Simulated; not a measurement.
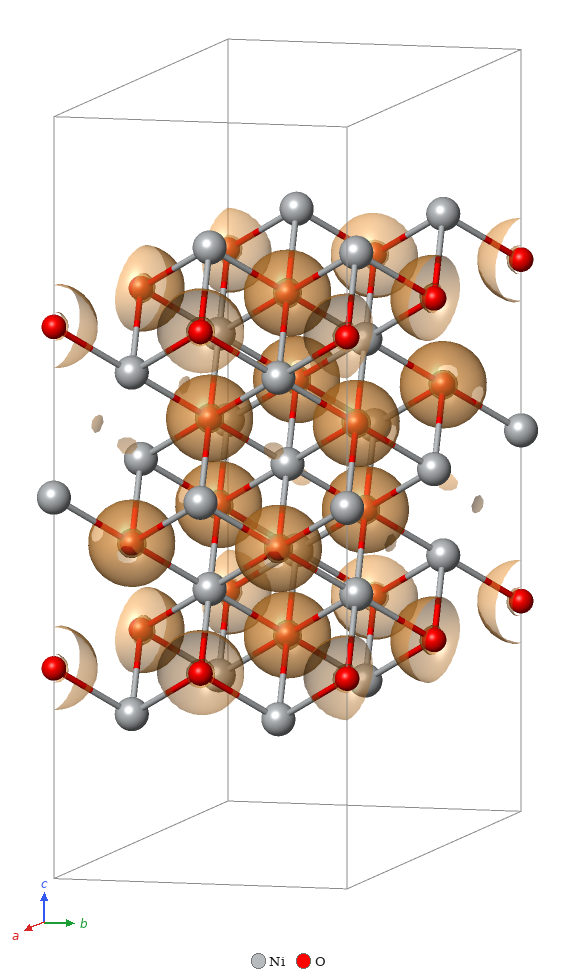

Figure. Ni5O4 (slab). Isosurface of the ELF at 0.6 (orange), seen at an oblique angle. Only the valence region is drawn (cores and ρ < 0.01 e/Å³ removed). Sticks mark near contacts.

Not relaxed (largest force 0.5 eV/Å); the SCF solution may not be the lowest one; the program warned that another magnetic order may lie lower and a starting moment wasn't kept; spin-polarised.

Level of theory: DFT PBEsol, scalar-relativistic, plane waves, PAW.

Core electrons are frozen (PAW), and the valence fields are smoothed inside the atomic spheres.

Input file:

```
crystal:
  lattice:
    - [2.9105323198, 0.0, 0.0]
    - [-1.4552661599, 2.5205949274, 0.0]
    - [0.0, 0.0, 24.5057587511]
  atoms:
    - { symbol: Ni, position: [0.6666666667, 0.3333333333, 0.3060505115], spin: 1.14 }
    - { symbol: O, position: [0.0, 0.0, 0.3545378836], spin: 0.2 }
    - { symbol: Ni, position: [0.3333333333, 0.6666666667, 0.4030252557], spin: 1.14 }
    - { symbol: O, position: [0.6666666667, 0.3333333333, 0.4515126279], spin: 0.2 }
    - { symbol: Ni, position: [0.0, 0.0, 0.5], spin: 1.14 }
    - { symbol: O, position: [0.3333333333, 0.6666666667, 0.5484873721], spin: 0.2 }
    - { symbol: Ni, position: [0.6666666667, 0.3333333333, 0.5969747443], spin: 1.14 }
    - { symbol: O, position: [0.0, 0.0, 0.6454621164], spin: 0.2 }
    - { symbol: Ni, position: [0.3333333333, 0.6666666667, 0.6939494885], spin: 1.14 }
basis:
  ecutwfc: 420
kpoints:
  mp_grid: { grid: [12, 12, 1] }
hamiltonian:
  xc: pbesol
scf:
  occupations: { method: gaussian, width: 0.1 }
output:
  forces: true
  stress: true
  eigenvalues: true
  populations: true
  write_density: true
  write_potential: true
  elf: true
  volumetric_format: npy
magnetization:
  spin_polarized: true
efield:
  axis: 3
  dipole_correction: true
  ramp_width: 0.04
```

Command:

```sh
dft run input.yaml --threads 1 --pin off --max-ram 2560MiB --backend cpu --events-out ev --progress --plain --runs-dir out
```

> Identify the bonds, lone pairs and shells in this picture.

The ELF exceeds this value in four regions wrapped around O (the valence shell of each), counted in one cell of 9 atoms. Counts are for one cell; the picture repeats the cell along the surface.

Values along some short contacts:
Ni–O (2.06 Å): the ELF peaks at about 0.80 in the valence shell of O, 0.6 Å from its nucleus, and is about 0.15 at the midpoint (no shared electron pair shows on this line).

Time and hardware: the PBEsol single point behind this (9 atoms in its input) took 80 s (wall time) on one thread of Intel Xeon Platinum 8488C (Sapphire Rapids), with a peak memory of 0.73 GiB. The host was shared with other jobs. The program was a development build.
